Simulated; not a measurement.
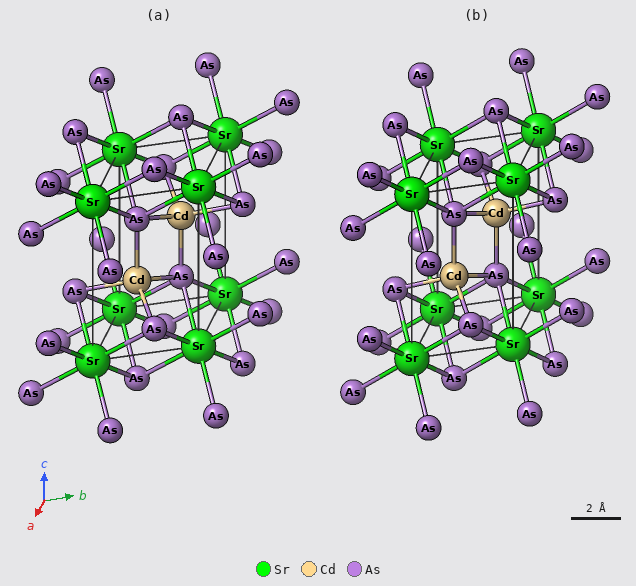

Left: crystalline SrCd2As2 (set up in P-3m1). Right: the same structure after one change, at the same scale. A ball-and-stick model of the cell of the calculation, seen from a free direction.

Level of theory: DFT PBE, scalar-relativistic, plane waves, PAW. (plane-wave cutoff 420 eV; k-point mesh 9 × 9 × 6; occupations gaussian; smearing width 0.01 eV; no spin polarisation)

What was changed?

Biaxial strain in the a–b plane, −4.5 %, is applied. The c axis and the atoms are relaxed.

What does the change do?

Cell: a = b 4.516 → 4.312 Å (−4.5 %), c 7.487 → 7.718 Å (+3.1 %). Volume −6.0 %. The largest moves relative to the cell, 0.046 Å, are those of Cd atoms. By element the largest moves are Cd 0.046 Å, As 0.006 Å. Sr stays in place. Some distances before and after: As–Cd 2.752 → 2.669 Å, As–Sr 3.208 → 3.145 Å, As–Cd 2.866 → 2.914 Å. The space group stays P-3m1 (No. 164). Energy change: +39.8 meV per atom. Pressure: 0.0 GPa before, 3.8 GPa after. The principal stresses (compression positive) are 0.0 GPa along c and 5.8 GPa across it.

Wall time of the runs with 5 atoms in the input, where recorded: PBE single point, 11 s; PBE cell relaxation, 38 s. They ran on one thread (processor not recorded). This isn't a like-for-like benchmark. The program was a development build.
